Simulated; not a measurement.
Single-point calculation of Ti3Al

Ti3Al (P-6m2, 4 atoms in the cell), computed with DFT PBEsol, scalar-relativistic, plane waves, PAW, PAW set soft_1, no spin polarisation.

The structure derives from a Materials Project entry. Figures and captions count atoms from 1; the log counts them from 0 in places.

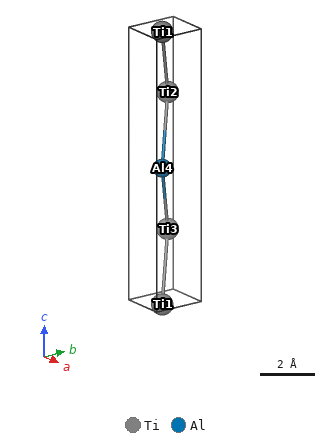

**Figure 1.** The structure as given in the input (ball-and-stick view of the cell of the calculation, seen slightly off an axis; atoms are numbered from 1 in the order of the input). An atom can appear more than once, as a periodic image.

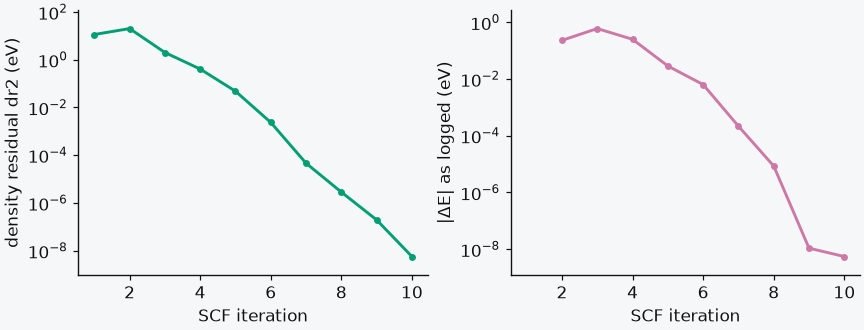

**Figure 2.** Convergence of the self-consistent field: density residual dr2 and size of the energy change against the SCF iteration. The residual falls almost steadily, with no more than small rises.

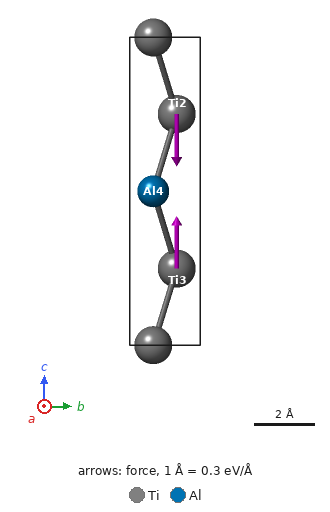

**Figure 3.** Forces on the atoms as pink arrows (ball-and-stick view of the cell of the calculation, along the a axis; atoms are numbered from 1 in the order of the input). The largest act on Ti2, Ti3 (0.53 eV/Å). The geometry is not a stationary point of this energy.

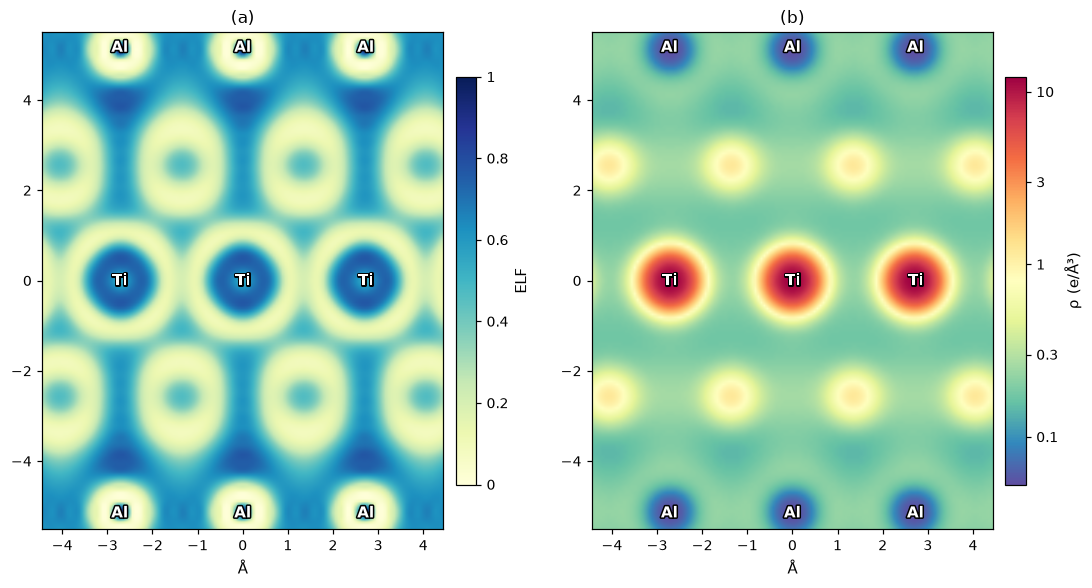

**Figure 4.** (a) ELF; (b) valence electron density on the (010) plane of the conventional cell. Ti–Ti (2.73 Å): the density is about 0.23 e/Å³ at the midpoint; the ELF is about 0.20 at the midpoint; no localised pair between them. Al–Al (2.73 Å): ρ is about 0.23 e/Å³ halfway; the ELF peaks at about 0.65 between the atoms. Away from the nuclei the density in this plane falls to 0.14 e/Å³ at its lowest. 5. The strong features right at Ti lie inside the PAW spheres (semicore, d or f shells) and say nothing about bonding. The plotted fields are those of the smooth pseudo-waves, so they aren't physical inside the PAW spheres.

The input and output of the run follow.

Input file
```yaml
crystal:
  lattice:
    - [2.7250560078, 0.0, 0.0]
    - [-1.3625280039, 2.3599677295, 0.0]
    - [0.0, 0.0, 10.3170620455]
  atoms:
    - { symbol: Ti, position: [0.6666666667, 0.3333333333, 0.0] }
    - { symbol: Ti, position: [0.3333333333, 0.6666666667, 0.7511732072] }
    - { symbol: Ti, position: [0.3333333333, 0.6666666667, 0.2488267928] }
    - { symbol: Al, position: [0.6666666667, 0.3333333333, 0.5] }
basis:
  ecutwfc: 520.0
kpoints:
  mp_grid: { grid: [18, 18, 6] }
hamiltonian:
  xc: pbesol
  pseudopotentials: { kind: paw, paw: { folder: soft_1 } }
scf:
  occupations: { method: gaussian, width: 0.15 }
output:
  forces: true
  stress: true
  eigenvalues: true
  write_density: true
  write_potential: true
  elf: true
  volumetric_format: npy
```

Command:
```bash
dft run input.yaml --threads 2 --pin off --max-ram 4096MiB --backend cpu --events-out ev --progress --plain --runs-dir out
```

Log
```
Warning: [file] the record states the generating functional pbe (its physics header spells it `PBE`), which answers neither for hamiltonian.xc's functional nor for the pbesol family's — results may be inconsistent (PPs are generated against a specific XC)
Warning: [file] the record states the generating functional pbe (its physics header spells it `PBE`), which answers neither for hamiltonian.xc's functional nor for the pbesol family's — results may be inconsistent (PPs are generated against a specific XC)
Engine: dft, aarch64-unknown-linux-gnu
Pseudopotentials: kind: paw
Pseudopotential: Ti, paw, valence charge 12, recommended cutoff 420 eV (normal), [file]
Pseudopotential: Al, paw, valence charge 3, recommended cutoff 420 eV (normal), [file]
Functional definition: PBEsol
  exchange = pbesol_x
  correlation = pbesol_c
Crystal: 4 atoms, lattice volume = 66.349 Å³
Basis set: ecut = 520 eV, 1755 PW (Γ), exchange–correlation on 48×48×160 points (8 copies of the dense FFT grid, shifted against one another)
Bands: 24, of which v1, the nominal top of the filled ones, is band 20 counted from 1 (19 counted from 0)
Symmetry: 12 space group operations
Space group: P-6m2 (ITA 187), of the structure as read, at distance tolerance 4.0e-5 Å
k-points: 148 of 1944 (time reversal used)
Non-local potential: Ti, projectors of the file, l = 0: 3, l = 1: 2, l = 2: 3, l = 3: 1
Non-local potential: Al, projectors of the file, l = 0: 2, l = 1: 2, l = 2: 1
PAW form: soft (Blöchl's): semilocal exchange-correlation on the pseudo side does not see the compensation charge
PAW frozen core: Ti, regenerated for the run's functional, and the local potential with it (the file was generated under x = pbe(κ = 0.804, μ = 0.2195149727645171), c = pbe(β = 0.06672455060314922))
PAW frozen core: Al, regenerated for the run's functional, and the local potential with it (the file was generated under x = pbe(κ = 0.804, μ = 0.2195149727645171), c = pbe(β = 0.06672455060314922))
PAW one-centre angular grid: Ti, 590 points (default); XC on 64 Gauss nodes
PAW one-centre angular grid: Al, 110 points (default); XC on 64 Gauss nodes
Initial density: superposition of atomic densities (chi_scale 0.1, normalization cell, long waves kept (reshape's long-wave potential 0.08 eV rms))
Initial wavefunctions: pseudopotential atomic-orbital guess
Functional: x = pbesol(κ = 0.804, μ = 0.12345679012345678), c = pbesol(β = 0.046)
SCF iter   1: F=—  HF=-7947.320681 eV  |F-HF|=—  |Δ(HF+E_count)|=         —  Δρ=4.97e-2  dr2=1.13e1  ethr=3.10e-3  ⟨swp⟩=4.1  Hψ=12882  notcnv=0
preconditioner: auto → none  [metal: Δε(μ)=0.005 eV  Ē_g=3.133 eV  σ=0.150 eV  W_gap=0.02  n_scr=8 (ndim 8)  ℏωp=17.7 eV  f_vac=0.000  D(μ)=5.02/eV (n_scr^D=66)  sad-step TF]
SCF iter   2: F=—  HF=-7947.091076 eV  |F-HF|=—  |Δ(HF+E_count)|=   2.30e-1  Δρ=5.84e-2  dr2=2.00e1  ethr=3.10e-3  ⟨swp⟩=2.2  Hψ=7864  notcnv=0  defer=8
SCF iter   3: F=—  HF=-7946.494334 eV  |F-HF|=—  |Δ(HF+E_count)|=   5.97e-1  Δρ=2.62e-2  dr2=1.99e0  ethr=3.10e-3  ⟨swp⟩=3.5  Hψ=7011  notcnv=0  defer=8
SCF iter   4: F=—  HF=-7946.243936 eV  |F-HF|=—  |Δ(HF+E_count)|=   2.50e-1  Δρ=1.43e-2  dr2=4.03e-1  ethr=3.10e-3  ⟨swp⟩=2.5  Hψ=6200  notcnv=0  defer=12
SCF iter   5: F=—  HF=-7946.215367 eV  |F-HF|=—  |Δ(HF+E_count)|=   2.86e-2  Δρ=5.65e-3  dr2=4.76e-2  ethr=1.03e-3  ⟨swp⟩=2.2  Hψ=4366  notcnv=0  defer=12
SCF iter   6: F=—  HF=-7946.209033 eV  |F-HF|=—  |Δ(HF+E_count)|=   6.33e-3  Δρ=1.31e-3  dr2=2.34e-3  ethr=1.22e-4  ⟨swp⟩=1.7  Hψ=3814  notcnv=0  defer=12
SCF iter   7: F=—  HF=-7946.208818 eV  |F-HF|=—  |Δ(HF+E_count)|=   2.16e-4  Δρ=2.26e-4  dr2=4.58e-5  ethr=5.99e-6  ⟨swp⟩=1.4  Hψ=3733  notcnv=0  defer=10
SCF iter   8: F=—  HF=-7946.208809 eV  |F-HF|=—  |Δ(HF+E_count)|=   8.50e-6  Δρ=5.64e-5  dr2=2.82e-6  ethr=1.17e-7  ⟨swp⟩=2.0  Hψ=4348  notcnv=0  defer=8
SCF iter   9: F=—  HF=-7946.208809 eV  |F-HF|=—  |Δ(HF+E_count)|=   1.08e-8  Δρ=8.73e-6  dr2=1.93e-7  ethr=7.23e-9  ⟨swp⟩=2.0  Hψ=4396  notcnv=0  defer=8
SCF iter  10: F=-7946.208809 eV  HF=-7946.208809 eV  |F-HF|=4.79e-9  |Δ(HF+E_count)|=   5.48e-9  Δρ=1.80e-6  dr2=5.63e-9  ethr=2.56e-10  ⟨swp⟩=8.1  Hψ=20269  notcnv=0
the search or the solves at the SCF's close seem to have found levels that the self-consistency loop had missed (the run counts 1). By its estimate they hold under 1e-12 electrons; where the run keeps them, the occupations were computed again with them
SCF 1 converged in 10 iterations: F = -7946.208809 eV  dr2 = 5.63e-9
  greatest PAW one-centre occupation: 0.999 electrons in one spin orbital (limit 2), on the Ti atom at site 0 (counted from 0), in its partial waves of l = 0
SCF converged after 10 iterations
Free energy (F): -7946.208809 eV
Harris-Foulkes:  -7946.208809 eV  (|F-HF|=4.79e-9)
Internal energy: -7946.148864 eV  (E = F + TS)
E sigma→0 (E₀):  -7946.178836 eV
Entropy (-TS):   -0.059945 eV (-14.986 meV/atom)
Fermi energy:    12.178635 eV
--- Per-component energies (eV) ---
  E_band       = -479.787118
  E_kinetic    = 870.889005
  E_local      = -4029.306434  (includes V_loc(G=0)·N_el)
  E_nonlocal   = 197.701506
  E_hartree    = 1736.686425
  E_xc         = -384.022953
  E_vxc        = -465.464221  (∫ρ·V_xc dr)
  E_paw        = -3510.136514  (= ΣΔE_a)
  E_vpaw       = -526.975327  (= ΣTr[D̂ρ^β])
  E_aug_tail   = -0.000077  (compensation charges beyond the density's cutoff)
  E_ewald      = -2828.397114
  E_core_change = 0.437293  (= ΣΔE_core)
  E_smearing   = -0.059945  (= −TS)
  E_closure    = 0.000000  (closes the sum)
  Σ components = -7946.208809   (vs F -7946.208809, Δ=0.00e0)
--- Forces (eV/Å), atoms counted from 1 ---
  atom   1  Ti     0.00000000    -0.00000000     0.00000000
  atom   2  Ti     0.00000000     0.00000000    -0.52855816
  atom   3  Ti     0.00000000     0.00000000     0.52855816
  atom   4  Al     0.00000000     0.00000000     0.00000000
  max |Σ_I F_I| component: 6.48e-17 eV/Å
--- Stress (GPa, compression-positive) ---
        6.484170       0.000000       0.000000
        0.000000       6.484170       0.000000
        0.000000       0.000000     -13.153115
  P = ⅓ Tr σ = -0.0616 GPa (-0.616 kbar)
--- Band table (eV; the first three rows and the last of 148) ---
  k-point 0: bands = ["-44.1358", "-44.1275", "-44.0224", "-20.6826", "-20.5471", "-20.2631", "-19.9630", "-19.9630", "-19.9598", "-19.9598", "-19.8862", "-19.8862", "3.0035", "6.7874", "6.9238", "9.2627", "10.1472", "11.6797", "11.9478", "13.3249", "13.3249", "13.3762", "13.3762", "13.5104"]
  k-point 1: bands = ["-44.1358", "-44.1275", "-44.0224", "-20.6827", "-20.5469", "-20.2632", "-19.9630", "-19.9630", "-19.9598", "-19.9598", "-19.8862", "-19.8862", "3.0062", "6.5246", "7.2778", "9.1074", "10.1875", "11.6791", "11.9507", "13.3251", "13.3251", "13.3759", "13.3759", "13.5106"]
  k-point 2: bands = ["-44.1358", "-44.1275", "-44.0224", "-20.6829", "-20.5465", "-20.2633", "-19.9630", "-19.9630", "-19.9598", "-19.9598", "-19.8862", "-19.8862", "3.0116", "6.3197", "7.7504", "8.7337", "10.2465", "11.6779", "11.9564", "13.3253", "13.3253", "13.3753", "13.3753", "13.5110"]
  k-point 147: bands = ["-43.9305", "-43.9305", "-43.8328", "-20.6268", "-20.6263", "-20.6052", "-20.6039", "-20.5793", "-20.5135", "-20.3736", "-20.3303", "-20.2071", "10.4146", "10.6767", "10.8902", "11.1031", "11.3071", "11.3911", "11.7266", "11.7303", "12.0737", "12.0786", "12.2519", "13.5166"]
```

Summary

```csv
quantity,value
outcome,converged
space group (tolerance 0.01 Å),P-6m2 (187)
electrons treated,39
free energy,−7946.2088 eV
Fermi energy,12.179 eV
gap on the k-point mesh,none (metallic)
pressure,−0.06 GPa
largest force (length of the vector),0.529 eV/Å
hardware,"2 threads of Arm Neoverse N1, 98 GiB of memory available, shared host"
wall time,37 s (CPU time 73 s)
peak memory,0.52 GiB
```

The program warns: the PAW datasets were made with another functional.
